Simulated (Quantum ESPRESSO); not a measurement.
# ScS: 7 runs along one coordinate

System: ScS (Fm-3m, 2 atoms in the cell).
Method: Kohn-Sham DFT of a periodic cell, PBE with D3(BJ), PseudoDojo 0.4.1 SR PBE standard, no spin polarisation (Quantum ESPRESSO 7.5).

The 7 runs differ only in the geometry, by an even scaling of the cell at fixed fractional positions. The structure derives from an entry of the Crystallography Open Database.

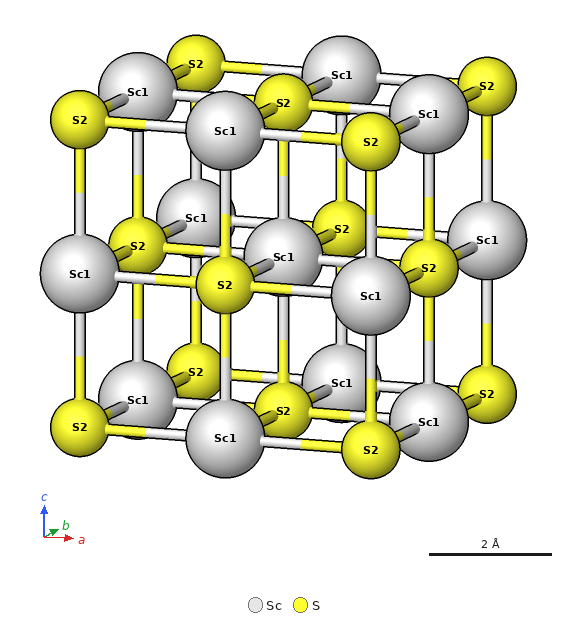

Figure 1. The structure of run 4 (ball-and-stick view of the cell 4 times as large as that of the calculation, set on its symmetry axes, seen slightly off an axis; atoms are numbered from 1 in the order of the input).

### Input of run 4
```
&CONTROL
  calculation = 'scf'
  prefix = 'pwscf'
  outdir = './tmp'
  pseudo_dir = './pseudo'
  tprnfor = .true.
  tstress = .true.
  disk_io = 'nowf'
/
&SYSTEM
  ibrav = 0
  nat = 2
  ntyp = 2
  ecutwfc = 78
  nbnd = 15
  occupations = 'smearing'
  smearing = 'fd'
  degauss = 0.00367493
  vdw_corr = 'grimme-d3'
  dftd3_version = 4
/
&ELECTRONS
  conv_thr = 4d-10
  electron_maxstep = 120
  mixing_beta = 0.5
/
ATOMIC_SPECIES
Sc    44.9559 Sc.upf
S     32.0600 S.upf
CELL_PARAMETERS angstrom
   0.0000000000    2.5830000000    2.5830000000
   2.5830000000    0.0000000000    2.5830000000
   2.5830000000    2.5830000000    0.0000000000
ATOMIC_POSITIONS crystal
Sc     0.5000000000    0.5000000000    0.5000000000
S      0.0000000000    0.0000000000    0.0000000000
K_POINTS automatic
9 9 9 0 0 0
```

Command:
```bash
OMP_NUM_THREADS=1 pw.x -in pw.in > pw.out
```

Run 6 differs from it as follows:
```diff
-   0.0000000000    2.5830000000    2.5830000000
-   2.5830000000    0.0000000000    2.5830000000
-   2.5830000000    2.5830000000    0.0000000000
+   0.0000000000    2.6169907401    2.6169907401
+   2.6169907401    0.0000000000    2.6169907401
+   2.6169907401    2.6169907401    0.0000000000
```

### Results, with one run withheld

```tsv
run	volume per atom (Å³)	free energy per atom, from the lowest run given (meV)	pressure (GPa)
1	16.199	18.47	6.76
2	16.544	6.90	4.01
3	16.889	0.92	1.53
4	17.233	0.00	−0.69
5	17.578	3.63	−2.70
6	17.923	?	?
7	18.267	22.71	−6.11
```

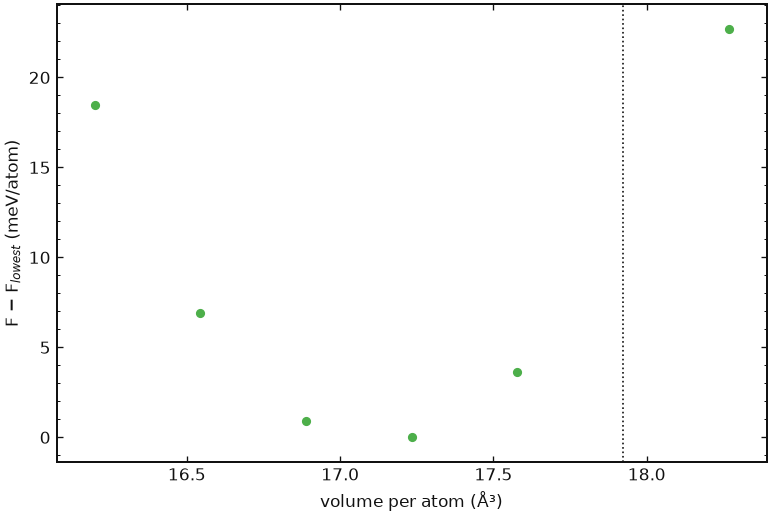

Figure 2. Free energy per atom of the runs given; the dotted line marks run 6.

Estimate the energy of run 6 from the others.

A cubic polynomial in V^(−2/3) (the Birch–Murnaghan form), fitted to the 6 runs given, misses them by at most 0.01 meV per atom. With x = V^(−2/3) − 0.15068 Å⁻², it reads F = −0.19825 + 200.68 x + 5.7473e+05 x² + 3.9394e+05 x³ (meV per atom). At run 6 it gives 11.34 meV per atom, and the run itself gives 11.32. The slope of the fit gives a pressure −dF/dV of −4.47 GPa there, and the run prints −4.49 GPa. The fit has its minimum at 17.127 Å³ per atom, where V d²F/dV² gives 108 GPa: the bulk modulus at this level, since symmetry fixes the shape and the positions.

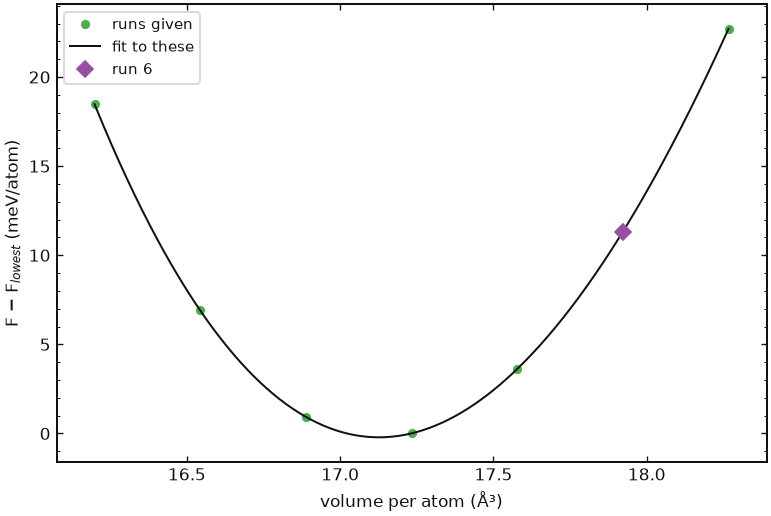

Figure 3. The fit and the withheld run.

### Some lines of the output (run 6)
```
[...]
     unit-cell volume          =     241.8985 (a.u.)^3
     number of k points=    35  Fermi-Dirac smearing, width (Ry)=  0.0037
     total energy              =    -119.18495766 Ry
     total energy              =    -119.19838515 Ry
     total energy              =    -119.20029653 Ry
     total energy              =    -119.20033014 Ry
     total energy              =    -119.20033970 Ry
     total energy              =    -119.20034152 Ry
     total energy              =    -119.20034158 Ry
     the Fermi energy is    11.9675 ev
!    total energy              =    -119.20034158 Ry
     The total energy is F=E-TS. E is the sum of the following terms:
     Computing stress (Cartesian axis) and pressure
          total   stress  (Ry/bohr**3)                   (kbar)     P=      -44.93
```

Notes: The cell holds an odd number of electrons but the run has no spin polarisation.

Cost: 7 timed runs behind this (PBE+D3(BJ) single point; inputs of 2 atoms) took 21 to 25 s of wall time each (median 22 s), on one thread of Arm Neoverse V1. The hosts were shared with other jobs.
